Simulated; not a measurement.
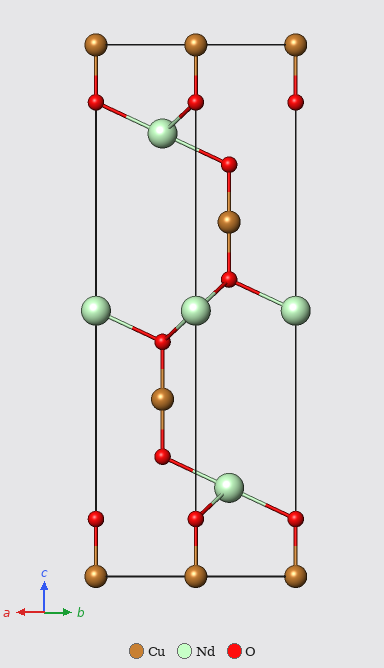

Ball-and-stick model, viewed along [110]. The wireframe shows the conventional unit cell.

Cell parameters: a = 3.710 Å, b = 3.710 Å, c = 17.100 Å, α = 90.00°, β = 90.00°, γ = 120.00°.

The composition is NdCuO2.

Give the crystal system and centring.

Answer. Rhombohedral (trigonal R) lattice; the crystal system is trigonal.

Describe the environment of the O atoms.

Answer. Each O has three Nd and one Cu in a distorted tetrahedral arrangement (about 2.4 Å to Nd, 1.8 Å to Cu).

In how many dimensions do the bonds extend?

Answer. The bonds build a three-dimensional framework.

Its origin is a structure as deposited in the Crystallography Open Database. The program was used for an electronic-structure calculation on it.

The run behind this (4 atoms in its input) took 29 s on 2 threads (processor not recorded). The program was a development build.
